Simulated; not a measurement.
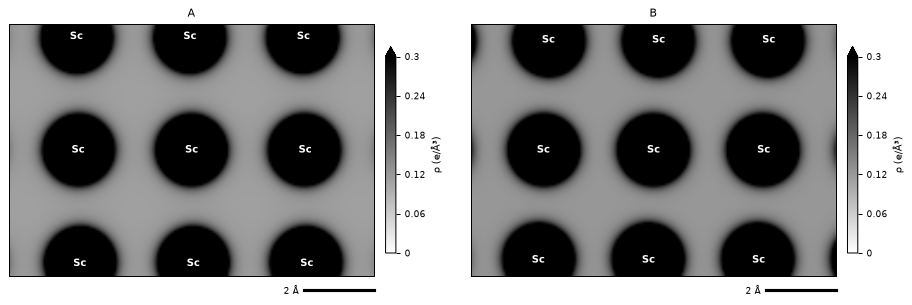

Sc. The valence electron density of two cells that differ in size and shape, on the (110) plane of each (indices in the axes of the calculation cell), at one length scale and on one colour scale: A has 23.8 Å³ an atom and B 22.4.

Space group I4/mmm; computed without spin polarisation.

These are results of an electronic-structure code, DFT PBEsol, scalar-relativistic, plane waves, PAW, not measurements.

Core electrons are frozen (PAW), and the valence fields are smoothed inside the atomic spheres.

The larger cell:

```
CELL_PARAMETERS angstrom
0.00000 2.27050 2.27050
2.30456 0.00000 2.27050
2.30456 2.27050 0.00000
ATOMIC_POSITIONS crystal
Sc 0.00000 0.00000 0.00000
```

The smaller cell: a = 3.211 Å, b = 3.140 Å, c = 3.140 Å, α = 61.51°, β = 59.24°, γ = 59.24°.

What changes from the larger cell to the smaller?

Answer. From the larger cell to the smaller, one Sc–Sc contact goes from 3.24 to 3.14 Å, and the density at its midpoint from 0.12 to 0.13 e/Å³; the pressure goes from −0.3 to 3.2 GPa.

Of two timed runs behind this (PBEsol single point), the shorter took 7.4 s of wall time and the longer 7.8 s, on one thread of Arm Neoverse V1. Launch command: `dft run input.yaml --threads 1 --pin off --max-ram 2560MiB --backend cpu --events-out ev --progress --plain --runs-dir out`. The hosts were shared, and the program was a development build.
